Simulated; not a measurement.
Ba7Nb4MoO20: geometry relaxation (part 3 of 3)

The same run, continued: Ba7Nb4MoO20 (P3m1, 32 atoms in the cell); DFT PBEsol, scalar-relativistic, plane waves, PAW, no spin polarisation; cutoff 420 eV, 6×6×2 k-mesh, Gaussian smearing of 0.02 eV. The structure derives from a Materials Project entry.

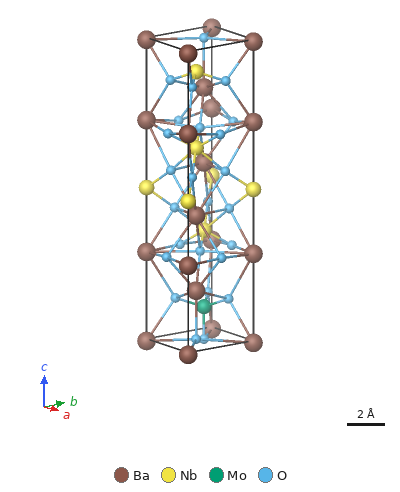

Figure 1. The geometry at step 5 of the log (ball-and-stick view of the cell of the calculation, seen slightly off an axis).

### Output, continued
```
  k-point 13: bands = ["-52.9377", "-45.3577", "-45.0192", "-44.9717", "-44.7836", "-27.3416", "-27.3414", "-27.3070", "-21.5919", "-21.5777", "-21.5777", "-21.3564", "-21.3564", "-21.3276", "-21.3272", "-21.3154", "-21.3143", "-21.2549", "-21.2353", "-21.2112", "-16.4880", "-16.3105", "-16.1516", "-16.1057", "-15.9850", "-15.4856", "-15.4764", "-8.7099", "-8.4485", "-8.2658", "-8.2068", "-7.5851", "-7.5673", "-7.4919", "-7.4177", "-7.2887", "-7.1505", "-7.1376", "-6.9099", "-6.8830", "-6.8711", "-6.8081", "-6.7924", "-6.6801", "-6.5061", "-6.4933", "-6.4786", "-1.8049", "-1.8016", "-1.7297", "-1.6152", "-1.5377", "-1.4653", "-1.4420", "-1.4052", "-1.3620", "-1.2806", "-1.2434", "-1.1987", "-1.1475", "-1.0927", "-1.0035", "-0.7278", "-0.7272", "-0.6850", "-0.6845", "-0.6644", "-0.6385", "3.7027", "3.8183", "4.0088", "4.1563", "4.2474", "4.7620", "4.7706", "4.8996", "5.2585", "5.3753", "5.3964", "5.4667", "5.5021", "5.5454", "5.5764", "5.6165", "5.6775", "5.7663", "5.7758", "5.9262", "5.9791", "6.0730", "6.1554", "6.1738", "6.1949", "6.3291", "6.3520", "6.4210", "6.4996", "6.6443", "6.6802", "6.7182", "6.7457", "7.0110", "7.1709", "7.1811", "7.3242", "7.3951", "7.4484", "7.4626", "7.4683", "7.5588", "7.6208", "7.6442", "7.6891", "7.7378", "7.7825", "7.8464", "7.8510", "7.9417", "7.9951", "8.1119", "8.1636", "8.1789", "8.2608", "8.2684", "8.3302", "8.6395", "8.6688", "8.7044", "11.7743", "11.8940", "12.8016", "12.8249", "12.8361", "13.2636", "13.3070", "13.3325", "13.4272", "13.4343", "13.4435", "13.5463", "13.5834", "13.6646", "13.7664", "13.7883", "14.1059", "14.5604", "14.5874", "14.5926", "14.7089", "15.1261", "15.3627", "15.6875", "15.7078", "15.7750", "15.8150", "15.9017", "16.0425", "16.1028", "16.1566", "16.2808"]
--- Relaxed structure (7 steps of the walk, 5 accepted, 1 SCFs on fresh bases) ---
  F+E_penalty+E_count = -75176.61237200 eV   max|allowed force component| = 1.263e-3 eV/Å   (the final SCF, on the basis selected at the relaxed cell)
  cell:  # Å, volume = 484.9158 Å³
    - [5.83263012027322, -2.001875797515921e-33, -2.3831854732332397e-34]
    - [-2.91631506013661, 5.051205855034894, -3.6014509605066184e-19]
    - [-6.723902202871988e-34, -1.1733036427202575e-18, 16.459127281079688]
  atoms:
    - { symbol: Ba, position: [0.3333333333333333, 0.6666666666666666, 0.8232690273216808] }
    - { symbol: Ba, position: [0.6666666666666666, 0.3333333333333333, 0.17706250133719384] }
    - { symbol: Ba, position: [5.970693534550321e-18, -2.953188475447606e-17, 0.9928102954908454] }
    - { symbol: Ba, position: [0.3333333333333333, 0.6666666666666666, 0.5743857183513681] }
    - { symbol: Ba, position: [0.6666666666666666, 0.3333333333333333, 0.4264974937797032] }
    - { symbol: Ba, position: [5.952936347022453e-18, -2.9567399129531797e-17, 0.2885054456140707] }
    - { symbol: Ba, position: [5.966861173114439e-18, -2.953954947734783e-17, 0.7259644039182499] }
    - { symbol: Nb, position: [0.6666666666666666, 0.3333333333333333, 0.903939002299519] }
    - { symbol: Nb, position: [0.3333333333333333, 0.6666666666666666, 0.3496838479565783] }
    - { symbol: Nb, position: [0.6666666666666666, 0.3333333333333333, 0.651220244809459] }
    - { symbol: Nb, position: [5.954812953146863e-18, -2.956364591728298e-17, 0.5021255964657272] }
    - { symbol: Mo, position: [0.3333333333333333, 0.6666666666666666, 0.0955553339179692] }
    - { symbol: O, position: [0.6648999499716315, 0.8324499749858156, 0.1302890483408188] }
    - { symbol: O, position: [0.16755002501418417, 0.8324499749858156, 0.1302890483408188] }
    - { symbol: O, position: [0.16755002501418426, 0.33510005002836846, 0.1302890483408188] }
    - { symbol: O, position: [0.32230113581173886, 0.16115056790586943, 0.8675616504136696] }
    - { symbol: O, position: [0.8388494320941304, 0.16115056790586943, 0.8675616504136696] }
    - { symbol: O, position: [0.8388494320941304, 0.677698864188261, 0.8675616504136696] }
    - { symbol: O, position: [0.49540393137394956, 0.5045960686260506, 0.2943547013196642] }
    - { symbol: O, position: [0.4954039313739494, 0.9908078627478987, 0.2943547013196642] }
    - { symbol: O, position: [0.009192137252101107, 0.5045960686260506, 0.2943547013196642] }
    - { symbol: O, position: [0.5039165149900977, 0.49608348500990224, 0.7044115463631707] }
    - { symbol: O, position: [0.5039165149900977, 0.007833029980195479, 0.7044115463631707] }
    - { symbol: O, position: [0.9921669700198045, 0.49608348500990224, 0.7044115463631707] }
    - { symbol: O, position: [0.6739846721016771, 0.8369923360508384, 0.43039612780405245] }
    - { symbol: O, position: [0.16300766394916144, 0.8369923360508384, 0.43039612780405245] }
    - { symbol: O, position: [0.16300766394916147, 0.3260153278983229, 0.43039612780405245] }
    - { symbol: O, position: [0.32823077750985596, 0.164115388754928, 0.5678269779411255] }
    - { symbol: O, position: [0.835884611245072, 0.164115388754928, 0.5678269779411255] }
    - { symbol: O, position: [0.835884611245072, 0.6717692224901437, 0.5678269779411255] }
    - { symbol: O, position: [0.3333333333333333, 0.6666666666666666, 0.9880761501185503] }
    - { symbol: O, position: [0.6666666666666666, 0.3333333333333333, 0.01639578167157976] }
```

### Trajectory as extended XYZ (Å, eV, eV/Å), 3 of the 8 frames kept, from step=1 to step=8
```
32
Lattice="5.8388 0.0000 0.0000 -2.9194 5.0565 0.0000 0.0000 0.0000 16.4735" Properties=species:S:1:pos:R:3:forces:R:3 step=1 energy=-75176.61110 pressure_GPa=-0.31
Ba    0.0000    3.3710   13.5605    0.0000   0.0000  -0.0016
Ba    2.9194    1.6855    2.9178    0.0000   0.0000   0.0085
Ba    0.0000    0.0000   16.3506    0.0000   0.0000   0.0218
Ba    0.0000    3.3710    9.4632    0.0000   0.0000  -0.0052
Ba    2.9194    1.6855    7.0261    0.0000   0.0000   0.0009
Ba    0.0000    0.0000    4.7531    0.0000   0.0000   0.0136
Ba    0.0000    0.0000   11.9557    0.0000   0.0000   0.0075
Nb    2.9194    1.6855   14.8932    0.0000   0.0000  -0.0135
Nb    0.0000    3.3710    5.7633    0.0000   0.0000  -0.0369
Nb    2.9194    1.6855   10.7265    0.0000   0.0000   0.0105
Nb    0.0000    0.0000    8.2716    0.0000   0.0000   0.0091
Mo    0.0000    3.3710    1.5726    0.0000   0.0000  -0.0195
O     1.4506    4.2085    2.1444    0.0007   0.0004   0.0009
O    -1.4506    4.2085    2.1444   -0.0007   0.0004   0.0009
O     0.0000    1.6960    2.1444    0.0000  -0.0008   0.0009
O     1.4127    0.8156   14.2934    0.0037   0.0021  -0.0031
O     4.4261    0.8156   14.2934   -0.0037   0.0021  -0.0031
O     2.9194    3.4253   14.2934    0.0000  -0.0043  -0.0031
O     1.4183    2.5522    4.8513   -0.0062   0.0036   0.0067
O     0.0000    5.0087    4.8513    0.0000  -0.0072   0.0067
O    -1.4183    2.5522    4.8513    0.0062   0.0036   0.0067
O     1.4950    2.5079   11.6024    0.0055  -0.0032  -0.0019
O     2.9194    0.0407   11.6024    0.0000   0.0064  -0.0019
O     4.3438    2.5079   11.6024   -0.0055  -0.0032  -0.0019
O     1.4922    4.2325    7.0914    0.0019   0.0011   0.0012
O    -1.4922    4.2325    7.0914   -0.0019   0.0011   0.0012
O     0.0000    1.6480    7.0914    0.0000  -0.0022   0.0012
O     1.4366    0.8294    9.3544   -0.0035  -0.0020  -0.0055
O     4.4022    0.8294    9.3544    0.0035  -0.0020  -0.0055
O     2.9194    3.3977    9.3544    0.0000   0.0040  -0.0055
O     0.0000    3.3710   16.2764    0.0000   0.0000   0.0121
O     2.9194    1.6855    0.2705    0.0000   0.0000  -0.0025
32
Lattice="5.8326 0.0000 0.0000 -2.9163 5.0512 0.0000 0.0000 0.0000 16.4590" Properties=species:S:1:pos:R:3:forces:R:3 step=5 energy=-75176.61729 pressure_GPa=0.01
Ba    0.0000    3.3674   13.5502    0.0000   0.0000  -0.0010
Ba    2.9163    1.6837    2.9141    0.0000   0.0000   0.0020
Ba    0.0000    0.0000   16.3404    0.0000   0.0000   0.0030
Ba    0.0000    3.3674    9.4539    0.0000   0.0000  -0.0005
Ba    2.9163    1.6837    7.0198    0.0000   0.0000   0.0006
Ba    0.0000    0.0000    4.7484    0.0000   0.0000   0.0003
Ba    0.0000    0.0000   11.9483    0.0000   0.0000   0.0009
Nb    2.9163    1.6837   14.8780    0.0000   0.0000   0.0000
Nb    0.0000    3.3674    5.7553    0.0000   0.0000   0.0025
Nb    2.9163    1.6837   10.7184    0.0000   0.0000  -0.0025
Nb    0.0000    0.0000    8.2642    0.0000   0.0000   0.0058
Mo    0.0000    3.3674    1.5727    0.0000   0.0000  -0.0012
O     1.4504    4.2048    2.1445    0.0009   0.0005  -0.0002
O    -1.4504    4.2048    2.1445   -0.0009   0.0005  -0.0002
O     0.0000    1.6927    2.1445    0.0000  -0.0010  -0.0002
O     1.4099    0.8140   14.2794    0.0000   0.0000  -0.0016
O     4.4227    0.8140   14.2794    0.0000   0.0000  -0.0016
O     2.9163    3.4232   14.2794    0.0000   0.0000  -0.0016
O     1.4180    2.5488    4.8448    0.0009  -0.0005  -0.0014
O     0.0000    5.0048    4.8448    0.0000   0.0010  -0.0014
O    -1.4180    2.5488    4.8448   -0.0009  -0.0005  -0.0014
O     1.4924    2.5058   11.5939   -0.0013   0.0007   0.0014
O     2.9163    0.0396   11.5939    0.0000  -0.0015   0.0014
O     4.3402    2.5058   11.5939    0.0013   0.0007   0.0014
O     1.4902    4.2278    7.0839   -0.0008  -0.0005  -0.0013
O    -1.4902    4.2278    7.0839    0.0008  -0.0005  -0.0013
O     0.0000    1.6467    7.0839    0.0000   0.0009  -0.0013
O     1.4358    0.8290    9.3459    0.0002   0.0001  -0.0006
O     4.3968    0.8290    9.3459   -0.0002   0.0001  -0.0006
O     2.9163    3.3933    9.3459    0.0000  -0.0003  -0.0006
O     0.0000    3.3674   16.2626    0.0000   0.0000   0.0016
O     2.9163    1.6837    0.2700    0.0000   0.0000  -0.0004
32
Lattice="5.8326 0.0000 0.0000 -2.9163 5.0512 0.0000 0.0000 0.0000 16.4591" Properties=species:S:1:pos:R:3:forces:R:3 step=8 energy=-75176.61237 pressure_GPa=-0.02
Ba    0.0000    3.3675   13.5503    0.0000   0.0000  -0.0001
Ba    2.9163    1.6837    2.9143    0.0000   0.0000   0.0006
Ba    0.0000    0.0000   16.3408    0.0000   0.0000   0.0013
Ba    0.0000    3.3675    9.4539    0.0000   0.0000  -0.0003
Ba    2.9163    1.6837    7.0198    0.0000   0.0000   0.0001
Ba    0.0000    0.0000    4.7485    0.0000   0.0000   0.0005
Ba    0.0000    0.0000   11.9487    0.0000   0.0000   0.0009
Nb    2.9163    1.6837   14.8780    0.0000   0.0000   0.0003
Nb    0.0000    3.3675    5.7555    0.0000   0.0000  -0.0004
Nb    2.9163    1.6837   10.7185    0.0000   0.0000  -0.0007
Nb    0.0000    0.0000    8.2645    0.0000   0.0000   0.0003
Mo    0.0000    3.3675    1.5728    0.0000   0.0000  -0.0002
O     1.4504    4.2049    2.1444    0.0002   0.0001  -0.0001
O    -1.4504    4.2049    2.1444   -0.0002   0.0001  -0.0001
O     0.0000    1.6927    2.1444    0.0000  -0.0002  -0.0001
O     1.4099    0.8140   14.2793   -0.0001  -0.0001  -0.0006
O     4.4227    0.8140   14.2793    0.0001  -0.0001  -0.0006
O     2.9163    3.4232   14.2793    0.0000   0.0002  -0.0006
O     1.4179    2.5488    4.8448    0.0003  -0.0002  -0.0003
O     0.0000    5.0048    4.8448    0.0000   0.0003  -0.0003
O    -1.4179    2.5488    4.8448   -0.0003  -0.0002  -0.0003
O     1.4924    2.5058   11.5940   -0.0003   0.0002   0.0002
O     2.9163    0.0396   11.5940    0.0000  -0.0003   0.0002
O     4.3402    2.5058   11.5940    0.0003   0.0002   0.0002
O     1.4902    4.2278    7.0839    0.0001   0.0001   0.0001
O    -1.4902    4.2278    7.0839   -0.0001   0.0001   0.0001
O     0.0000    1.6468    7.0839    0.0000  -0.0001   0.0001
O     1.4358    0.8290    9.3459    0.0002   0.0001   0.0001
O     4.3968    0.8290    9.3459   -0.0002   0.0001   0.0001
O     2.9163    3.3932    9.3459    0.0000  -0.0002   0.0001
O     0.0000    3.3675   16.2629    0.0000   0.0000   0.0001
O     2.9163    1.6837    0.2699    0.0000   0.0000  -0.0006
```

### Summary

```json
{"quantity": "outcome", "value": "converged"}
{"quantity": "space group (tolerance 0.01 Å)", "value": "P3m1 (156)"}
{"quantity": "electrons treated", "value": "256"}
{"quantity": "free energy", "value": "−75176.6124 eV"}
{"quantity": "Fermi energy", "value": "10.334 eV"}
{"quantity": "gap on the k-point mesh", "value": "2.71 eV"}
{"quantity": "pressure", "value": "−0.02 GPa"}
{"quantity": "final volume", "value": "484.92 Å³"}
{"quantity": "largest force (length of the vector) at the end", "value": "0.001 eV/Å"}
{"quantity": "final cell", "value": "a = 5.833 Å, b = 5.833 Å, c = 16.459 Å, α = 90.00°, β = 90.00°, γ = 120.00°"}
{"quantity": "hardware", "value": "8 threads of Intel Xeon @ 2.70GHz, 189 GiB of memory available, shared host"}
{"quantity": "wall time", "value": "4.2 min (CPU time 30 min)"}
{"quantity": "peak memory", "value": "3.3 GiB"}
```
